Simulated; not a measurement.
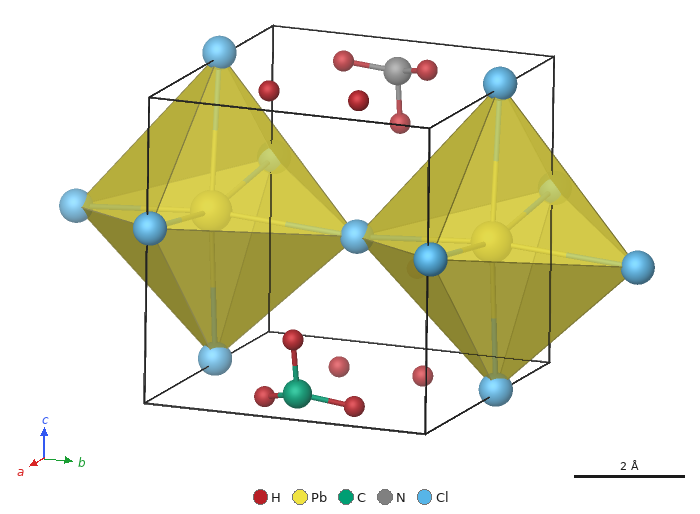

The figure gives a polyhedral picture of the atoms, viewed slightly off an axis. The wireframe shows the conventional unit cell. A few atoms beyond the faces are included.

H$_{6}$PbCNCl$_{3}$, space group Pm (No. 6), a = 5.674 Å, b = 5.609 Å, c = 5.740 Å, α = 90.00°, β = 92.00°, γ = 90.00°. Origin of the cell: a structure listed in the Materials Project. Earlier steps of the study may have refined or changed the cell and positions. It went into a calculation with the program.

This one geometry was computed with an electronic-structure code (DFT, plane waves, PAW) at five levels of theory: PBE0, HSE06, PBE, PBE with spin-orbit coupling and r2SCAN.

How does the band gap change with the level of theory?

PBE with spin-orbit coupling: a gap of 1.32 eV, indirect; PBE: a gap of 2.48 eV, indirect; r2SCAN: a gap of 2.80 eV, indirect; HSE06: a gap of 3.15 eV, indirect; PBE0: a gap of 3.81 eV, indirect.

Collect the results in a table.

| level | cutoff (eV) | k-mesh of the run's cell | gap (eV) | pressure (GPa) |
| --- | --- | --- | --- | --- |
| PBE0 | 420 | 4×4×4 | 3.81 | 0.8 |
| HSE06 | 420 | 4×4×4 | 3.15 | 0.8 |
| PBE | 420 | 4×4×4 | 2.48 | 2.0 |
| PBE with spin-orbit coupling | 420 | 4×4×4 | 1.32 | 1.9 |
| r2SCAN | 500 | 4×4×4 | 2.80 | 0.6 |

Gaps are taken on the k-mesh, the band path or extra points of each run.

Time and hardware: 5 timed runs behind this (inputs of 12 atoms) took 23 s to 2 min of wall time each (median 38 s), on one NVIDIA H100 GPU, with 2 threads of AMD EPYC 7R13 (Zen 3). Of these: PBE band structure, 24 s; r2SCAN single point, 38 s; PBE0 single point, 1.7 min; HSE06 single point, 2 min. The times give a sense of scale, and aren't a controlled comparison. The hosts were shared, and the program was a development build.
